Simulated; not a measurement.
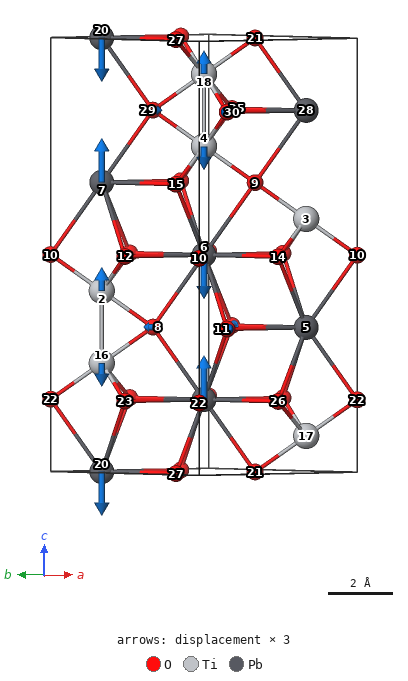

This is a relaxation of an interface cell of composition TiPbO$_{3}$. The starting structure is drawn; blue arrows show the displacements (the part carried along by the change of the cell is left out), 3 times their true length.

A ball-and-stick model of the cell of the calculation (origin shifted), seen from a free direction.

Case: symmetric tilt boundary Sigma 3 (1 1 1), mirror on a plane, shift [0, 0].

Level of theory: DFT PBE, scalar-relativistic, plane waves, PAW.

The input:
```yaml
crystal:
  lattice:
    - [5.6093997849, 0.0, 0.0]
    - [-2.8046998925, 4.8578827137, 0.0]
    - [0.0, 0.0, 13.7401672363]
  atoms:
    - { symbol: O, position: [0.0, 0.5, 1.0] }
    - { symbol: Ti, position: [0.3333333333, 0.6666666667, 0.0833333333] }
    - { symbol: Ti, position: [1.0, 1.0, 0.25] }
    - { symbol: Ti, position: [0.6666666667, 0.3333333333, 0.4166666667] }
    - { symbol: Pb, position: [0.0, 0.0, 0.0] }
    - { symbol: Pb, position: [0.6666666667, 0.3333333333, 0.1666666667] }
    - { symbol: Pb, position: [0.3333333333, 0.6666666667, 0.3333333333] }
    - { symbol: O, position: [0.5, 0.5, 0.0] }
    - { symbol: O, position: [0.8333333333, 0.1666666667, 0.3333333333] }
    - { symbol: O, position: [0.1666666667, 0.8333333333, 0.1666666667] }
    - { symbol: O, position: [0.5, 0.0, 0.0] }
    - { symbol: O, position: [0.1666666667, 0.3333333333, 0.1666666667] }
    - { symbol: O, position: [0.8333333333, 0.6666666667, 0.3333333333] }
    - { symbol: O, position: [0.6666666667, 0.8333333333, 0.1666666667] }
    - { symbol: O, position: [0.3333333333, 0.1666666667, 0.3333333333] }
    - { symbol: Ti, position: [0.3333333333, 0.6666666667, 0.9166666667] }
    - { symbol: Ti, position: [1.0, 1.0, 0.75] }
    - { symbol: Ti, position: [0.6666666667, 0.3333333333, 0.5833333333] }
    - { symbol: Pb, position: [0.6666666667, 0.3333333333, 0.8333333333] }
    - { symbol: Pb, position: [0.3333333333, 0.6666666667, 0.6666666667] }
    - { symbol: O, position: [0.8333333333, 0.1666666667, 0.6666666667] }
    - { symbol: O, position: [0.1666666667, 0.8333333333, 0.8333333333] }
    - { symbol: O, position: [0.1666666667, 0.3333333333, 0.8333333333] }
    - { symbol: O, position: [0.8333333333, 0.6666666667, 0.6666666667] }
    - { symbol: O, position: [0.0, 0.5, 0.5] }
    - { symbol: O, position: [0.6666666667, 0.8333333333, 0.8333333333] }
    - { symbol: O, position: [0.3333333333, 0.1666666667, 0.6666666667] }
    - { symbol: Pb, position: [0.0, 0.0, 0.5] }
    - { symbol: O, position: [0.5, 0.5, 0.5] }
    - { symbol: O, position: [0.5, 0.0, 0.5] }
basis:
  ecutwfc: 420
kpoints:
  mp_grid: { grid: [6, 6, 2] }
hamiltonian:
  xc: pbe
scf:
  occupations: { method: gaussian, width: 0.05 }
output:
  forces: true
  stress: true
  eigenvalues: true
  populations: true
  write_density: true
  write_potential: true
  elf: true
  volumetric_format: npy
relax:
  adjacent_minimum: "off"
  f_tol: 0.02
  max_steps: 60
  cell: { fix: [a, b, alpha, beta, gamma], stress_tol: 0.1 }
```

Launched with:
```bash
dft run input.yaml --threads 4 --pin off --max-ram 11264MiB --backend cpu --events-out ev --progress --plain --runs-dir out
```

### Which element moves most?

Lead: up to 0.47 Å, against 0.25 Å for titanium.

### Describe the change and its energy.

The largest moves relative to the cell, 0.47 Å, are those of Pb6, Pb7, Pb19 and Pb20. Pb6 goes along −c. Largest moves by element: Pb 0.47 Å, Ti 0.25 Å, O 0.10 Å. Cell: a = b unchanged at 5.609 Å, c 13.740 → 14.010 Å (+2.0 %). Volume +2.0 %. Among the contacts that change: Ti2–Ti16 2.290 → 2.838 Å, Pb19–O21 2.805 → 3.249 Å, O11–Pb19 2.805 → 2.539 Å, Ti16–O22 1.983 → 1.888 Å. Bond angles that change, for instance: Ti2–O8–Ti16 70.5° → 86.2°, Ti17–O21–Ti18 180.0° → 173.0°. Over 9 accepted moves (12 points after the start) the energy falls by 3.652 eV per cell of the calculation. Largest force component: 6.3 eV/Å at the start, 0.0017 eV/Å at the end. Pressure: 3.33 GPa at the start and 2.48 GPa at the end. The line search rejected the trial step at point 10 of the run, counted from 0. The SCF was repeated twice at an unchanged geometry on a basis and grid sized afresh for the cell, which shifted the energy by 28.4 meV per cell of the calculation at most. The run took 4.6 min on 4 threads of Intel(R) Xeon(R) Platinum 8259CL CPU @ 2.50GHz (Skylake/Cascade Lake) (shared host), peak memory 2 GiB.
